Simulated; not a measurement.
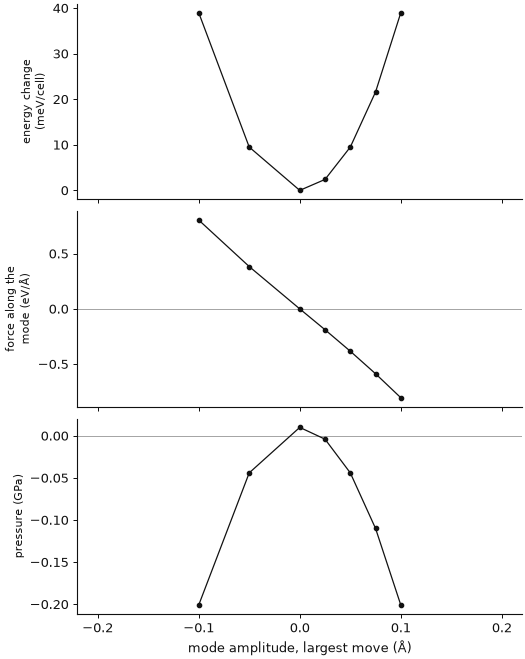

The picture above shows the energy change, force along the mode and pressure against mode amplitude for Si, space group P6_3/mmc (No. 194).

Structure:
```
CELL_PARAMETERS angstrom
-3.80198 0.00000 0.00000
0.00000 0.00000 -6.28912
0.00000 -6.58521 0.00000
ATOMIC_POSITIONS crystal
Si 0.50000 0.93697 0.16667
Si 0.00000 0.93697 0.66667
Si 0.00000 0.43697 0.33333
Si 0.50000 0.43697 0.83333
Si 0.50000 0.56303 0.16667
Si 0.00000 0.56303 0.66667
Si 0.00000 0.06303 0.33333
Si 0.50000 0.06303 0.83333
```

Displacement pattern for amplitude 1 (x, y, z for each atom, in the order of the cell):
```
atom     x      y     z
 Si1  0.00  -1.00  0.00
 Si2  0.00  -1.00  0.00
 Si3  0.00   1.00  0.00
 Si4  0.00   1.00  0.00
 Si5  0.00   1.00  0.00
 Si6  0.00   1.00  0.00
 Si7  0.00  -1.00  0.00
 Si8  0.00  -1.00  0.00
```

Computed with an electronic-structure code: a normal mode of the cell frozen into a crystal at growing amplitude, by plane-wave density functional theory with PAW datasets, free energies less that of the undisturbed cell, pressure positive in compression; scalar-relativistic. Level: LDA, no spin polarisation.

- wave cutoff: 420 eV
- k mesh: 10×6×6
- occupations: Gaussian
- smearing width: 0.03 eV
- k shift: (0, 0, 0) (mesh steps)
- start: relaxed

The points at mode amplitude −0.15, −0.05, 0.1 and 0.2 follow from computed ones by symmetry.

The points at mode amplitude −0.200 Å, −0.150 Å, 0.125 Å, 0.150 Å, 0.175 Å and 0.200 Å are left out of the plot. What values does the calculation give there?

```tsv
mode amplitude, largest move (Å)	energy change (meV/cell)	force along the mode (eV/Å)	pressure (GPa)
-0.200	169.5	1.86	-0.772
-0.150	91.1	1.29	-0.449
0.125	62.0	-1.04	-0.314
0.150	91.1	-1.29	-0.449
0.175	126.7	-1.57	-0.603
0.200	169.5	-1.86	-0.772
```

Cost: 9 of the runs behind this (LDA single point; inputs of 8 atoms) needed 15 to 18 s of wall time each (median 18 s), on 2 threads of Arm Neoverse V1. Launch command: `dft run input.yaml --threads 2 --pin off --max-ram 5120MiB --backend cpu --events-out ev --progress --plain --runs-dir out`. The hosts were shared, and the program was a development build.
